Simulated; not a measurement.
# Calculations on NaScO2

**1. A change**

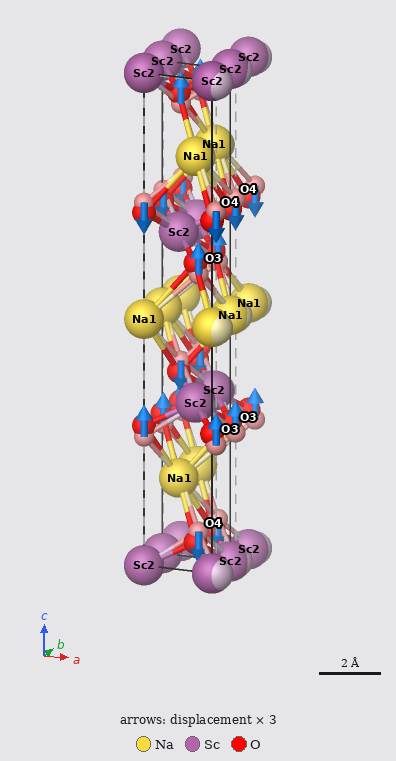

A symmetric starting cell of NaScO₂, drawn pale, and a changed version of it, drawn solid. The blue arrows show how the atoms are displaced (without the part that the change of the cell carries along), magnified 3 times. Besides, the cell is strained by +0.2 % along c and −5.8 % across it (volume −11.0 %). Style: ball-and-stick. Shown: the conventional cell (3 times the calculation's cell), repeated 1 × 2 × 1 with one cell outlined, slightly off an axis. Lengths and directions refer to the drawn axes.

The calculation used DFT PBE, scalar-relativistic, plane waves, PAW. (plane-wave cutoff 420 eV; k-point mesh 9 × 9 × 9; occupations gaussian; smearing width 0.02 eV; no spin polarisation)

How are the atoms displaced, and what does the calculation give?

The O atoms are displaced by 0.35 Å relative to the cell: O3 0.35 Å along +c. No relaxation follows. The starting cell wasn't computed here and needn't be at equilibrium, so pressure and forces aren't due to the change alone. The pressure is 60.3 GPa (not all of it need come from the change, since the unchanged cell can be under pressure at this level too). The principal stresses (compression positive) are 38.5 GPa along c and 71.2 GPa across it. The largest forces, 8 eV/Å, act on O3 and O4; on O4 it points along +c. The forces point straight back along the displacements (cosine −1.00). Among the bonded contacts that change: O–Sc 2.165 → 1.903 Å, Na–O 2.397 → 2.571 Å. The space group stays R-3m (No. 166).

**2. A change**

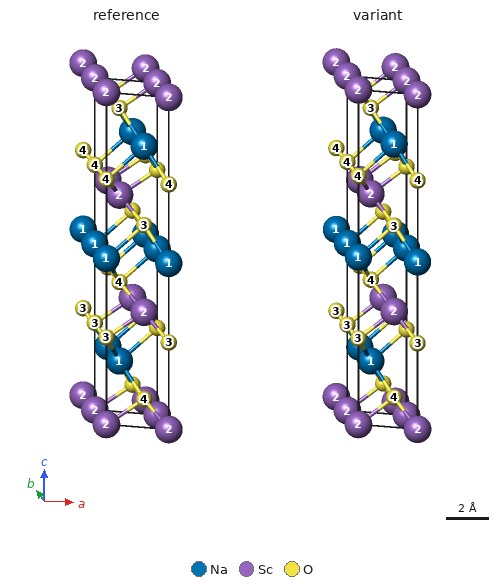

Left: a symmetric starting cell of NaScO₂. Right: the same structure after one change, at the same scale. Style: ball-and-stick. Shown: the conventional cell (3 times the calculation's cell), repeated 1 × 2 × 1 with one cell outlined, slightly off an axis. Lengths and directions refer to the drawn axes.

The calculation used DFT PBE, scalar-relativistic, plane waves, PAW. Set-up: plane-wave cutoff 420 eV; k-point mesh 9 × 9 × 9; occupations gaussian; smearing width 0.02 eV; no spin polarisation.

### Which change leads from the left to the right?

The cell is strained by +0.8 % along c and −5.2 % across it (volume −9.5 %) and the O atoms are displaced by 0.09 Å relative to the cell: O4 0.09 Å along +c. No relaxation follows. The starting cell wasn't computed here and needn't be at equilibrium, so pressure and forces aren't due to the change alone.

### How do the computed properties respond?

Some distances before and after: Na–O 2.397 → 2.277 Å, O–Sc 2.165 → 2.139 Å. The space group stays R-3m (No. 166). The pressure is 11.7 GPa (not all of it need come from the change, since the unchanged cell can be under pressure at this level too). The principal stresses (compression positive) are −3.3 GPa along c and 19.2 GPa across it. The largest forces, 1.9 eV/Å, act on O3 and O4; on O3 it points along +c. The forces point straight back along the displacements (cosine −1.00).

**3. Distortion**

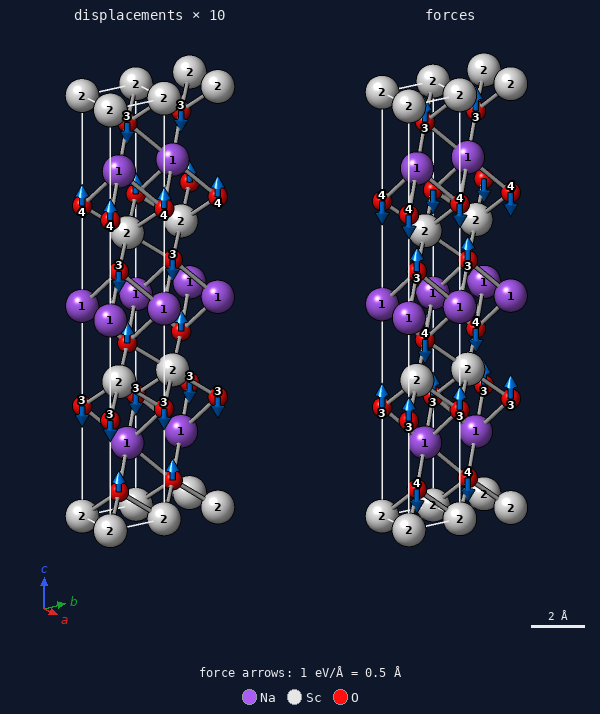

Left: a symmetric starting cell of NaScO₂, with blue arrows for the displacements applied to it (without the part that the change of the cell carries along). Right: the displaced structure with the computed forces. Besides, the cell is strained by +0.8 % along c and −5.2 % across it (volume −9.5 %). The picture is a ball-and-stick view of the conventional cell (3 times the calculation's cell), repeated 1 × 2 × 1 with one cell outlined, seen slightly off an axis. Lengths and directions refer to the drawn axes.

The calculation used DFT PBE, scalar-relativistic, plane waves, PAW. Set-up: plane-wave cutoff 420 eV; k-point mesh 9 × 9 × 9; occupations gaussian; smearing width 0.02 eV; no spin polarisation.

**Where do the forces point?**

The O atoms are displaced by 0.09 Å relative to the cell: O4 0.09 Å along +c. No relaxation follows. The starting cell wasn't computed here and needn't be at equilibrium, so pressure and forces aren't due to the change alone. The pressure is 11.7 GPa (not all of it need come from the change, since the unchanged cell can be under pressure at this level too). The principal stresses (compression positive) are −3.3 GPa along c and 19.2 GPa across it. The largest forces, 1.9 eV/Å, act on O3 and O4; on O3 it points along +c. The forces point straight back along the displacements (cosine −1.00). Among the bonded contacts that change: Na–O 2.397 → 2.277 Å, O–Sc 2.165 → 2.139 Å. The space group stays R-3m (No. 166).

**4. Distortion**

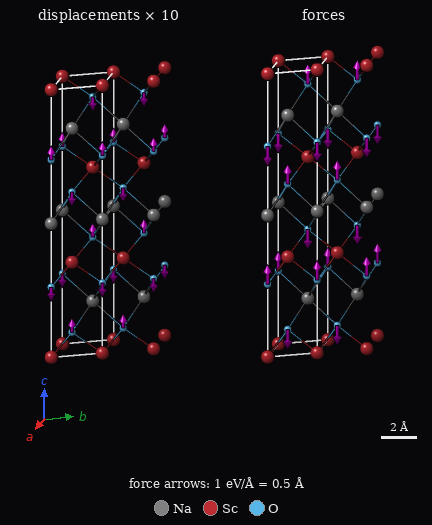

Left: a symmetric starting cell of NaScO2, with purple arrows for the displacements applied to it (without the part that the change of the cell carries along). Right: the displaced structure with the computed forces. Besides, the cell is strained by +5.8 % along c and −3.2 % across it (volume −0.8 %). The picture is a ball-and-stick view of the conventional cell (3 times the calculation's cell), repeated 1 × 2 × 1 with one cell outlined, seen slightly off an axis. Lengths and directions refer to the drawn axes.

Method: DFT PBE, scalar-relativistic, plane waves, PAW. Settings: plane-wave cutoff 420 eV; k-point mesh 9 × 9 × 9; occupations gaussian; smearing width 0.02 eV; no spin polarisation.

Describe the distortion and the response.

The O atoms are displaced by 0.09 Å relative to the cell. No relaxation follows. The starting cell wasn't computed here and needn't be at equilibrium, so pressure and forces aren't due to the change alone. The pressure is −2.1 GPa (not all of it need come from the change, since the unchanged cell can be under pressure at this level too). The principal stresses (compression positive) are −19.4 GPa along c and 6.6 GPa across it. The largest forces, 2.5 eV/Å, act on 2 O atoms of the calculation's cell. The forces point straight back along the displacements (cosine −1.00). Some distances before and after: Na–O 2.397 → 2.354 Å, O–Sc 2.165 → 2.207 Å. The space group stays R-3m (No. 166).

Cost: 3 timed runs behind this (PBE single point; inputs of 4 atoms) needed 8.1 to 11 s of wall time each, on one thread (processor not recorded). Launch command: `dft run input.yaml --threads 1 --pin off --max-ram 1331MiB --backend cpu --events-out ev --progress --plain --runs-dir out`. The program was a development build.
